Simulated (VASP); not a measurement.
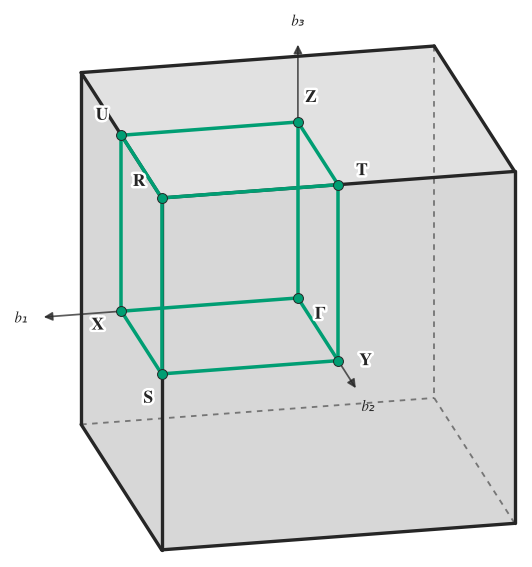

The first Brillouin zone and its special points. Crystal: ZrO₂, an entry of the Crystallography Open Database, as set up for an electronic-structure calculation. Geometry calculated from the standardised cell; symmetry tolerance 0.002 Å.

Space group Pca2₁ (No. 29); a = 5.260 Å, b = 5.068 Å, c = 5.077 Å, α = 90.00°, β = 90.00°, γ = 90.00°.

Labels and path follow the convention of Hinuma et al. (2017), as computed by seekpath; the arrows show the directions of the reciprocal primitive vectors b₁, b₂, b₃, in which coordinates are given; lengths include the factor 2π.

Question: List the special points with their coordinates and distances from Γ.

Answer:
| point | k₁ | k₂ | k₃ | length of k (1/Å) |
| --- | --- | --- | --- | --- |
| Γ | 0 | 0 | 0 | 0.000 |
| X | 1/2 | 0 | 0 | 0.597 |
| Z | 0 | 0 | 1/2 | 0.619 |
| U | 1/2 | 0 | 1/2 | 0.860 |
| Y | 0 | 1/2 | 0 | 0.620 |
| S | 1/2 | 1/2 | 0 | 0.861 |
| T | 0 | 1/2 | 1/2 | 0.876 |
| R | 1/2 | 1/2 | 1/2 | 1.060 |

Question: What is the zone's volume?

Answer: (2π)³ over the primitive cell's volume of 135.34 Å³: 1.83 Å⁻³.

The PBE single point behind this (12 atoms in its input) needed 1.9 min of wall time on one MPI rank of Intel Xeon 6975P-C (Granite Rapids). Launch command: `mpirun -np 1 vasp_std > vasp.out`. The host was shared, so the time is rough.
